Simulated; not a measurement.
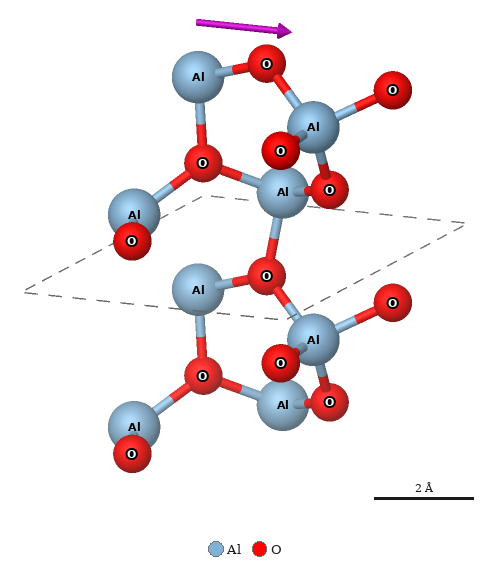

Energy scan for crystalline Al₂O₃ (Cmc2_1), in which the crystal above a cut along the (0 0 1) plane of the conventional cell (between a plane of O below and one of Al/O above, 1.70 Å apart) is slid rigidly by fractions of an in-plane lattice vector 5.51 Å long (a generalised stacking fault). One cut stands in each cell, which starts 9.9 Å high; nothing is relaxed, and the dashed outline marks the cut, the arrow on top the direction of slip. The picture shows the perfect crystal around the cut (dashed). A ball-and-stick model of the layers on both sides of the cut, seen obliquely from above.

The calculation used DFT r2SCAN, scalar-relativistic, plane waves, PAW. Set-up: plane-wave cutoff 500 eV; k-point mesh 5 × 5 × 3; occupations gaussian; smearing width 0.05 eV; no spin polarisation. Energies (free energies at the smearing named) are counted from the relaxed crystal.

Input file:
```yaml
crystal:
  lattice:
    - [0.0, 5.5109575425, 0.0]
    - [-4.8343823323, 2.7554787713, 0.0]
    - [0.0, 0.0, 9.8592868905]
  atoms:
    - { symbol: Al, position: [0.6712779167, 0.3361726495, 0.465863316] }
    - { symbol: Al, position: [0.6712779167, 0.3361726495, 0.965863316] }
    - { symbol: Al, position: [0.0074505662, 0.6638273505, 0.465863316] }
    - { symbol: Al, position: [0.0074505662, 0.6638273505, 0.965863316] }
    - { symbol: Al, position: [0.9925494338, 0.3361726495, 0.215863316] }
    - { symbol: Al, position: [0.9925494338, 0.3361726495, 0.715863316] }
    - { symbol: Al, position: [0.3287220833, 0.6638273505, 0.215863316] }
    - { symbol: Al, position: [0.3287220833, 0.6638273505, 0.715863316] }
    - { symbol: O, position: [0.2191023485, 0.0, 0.244567251] }
    - { symbol: O, position: [0.2191023485, 0.0, 0.744567251] }
    - { symbol: O, position: [0.6590555385, 0.4422029064, 0.2937880585] }
    - { symbol: O, position: [0.6590555385, 0.4422029064, 0.7937880585] }
    - { symbol: O, position: [0.1012584449, 0.5577970936, 0.2937880585] }
    - { symbol: O, position: [0.1012584449, 0.5577970936, 0.7937880585] }
    - { symbol: O, position: [0.8987415551, 0.4422029064, 0.0437880585] }
    - { symbol: O, position: [0.8987415551, 0.4422029064, 0.5437880585] }
    - { symbol: O, position: [0.3409444615, 0.5577970936, 0.0437880585] }
    - { symbol: O, position: [0.3409444615, 0.5577970936, 0.5437880585] }
    - { symbol: O, position: [0.7808976515, 0.0, 0.494567251] }
    - { symbol: O, position: [0.7808976515, 0.0, 0.994567251] }
basis:
  ecutwfc: 500
kpoints:
  mp_grid: { grid: [5, 5, 3] }
hamiltonian:
  xc: r2scan
scf:
  occupations: { method: gaussian, width: 0.05 }
output:
  forces: true
  stress: true
  eigenvalues: true
  write_density: true
  write_potential: true
  elf: true
  volumetric_format: npy
```

Command:
```bash
dft run input.yaml --threads 2 --pin off --max-ram 5120MiB --backend cpu --events-out ev --progress --plain --runs-dir out
```

Give the energy at each point (the slip: 0.00, 0.10, 0.20, 0.40, 0.60, 0.80, 1.00).

```tsv
slip (fraction of the lattice vector)	γ (mJ/m²)
0.00	0
0.10	447
0.20	1270
0.40	1068
0.60	2177
0.80	1596
1.00	0
```

Points that are alike by symmetry were computed once.

The curve starts and ends at zero, since a full lattice vector restores the crystal. Its highest computed point is 2177 mJ/m² at slip 0.60. The points are too sparse to place its extrema closely. Relaxation across the fault would lower the values.

Run times: 6 of the runs behind this (r2SCAN single point; inputs of 20 atoms) needed 43 to 61 s of wall time each (median 43 s), on 2 threads of Arm Neoverse V1. The hosts were shared, so the times are rough. The program was a development build.
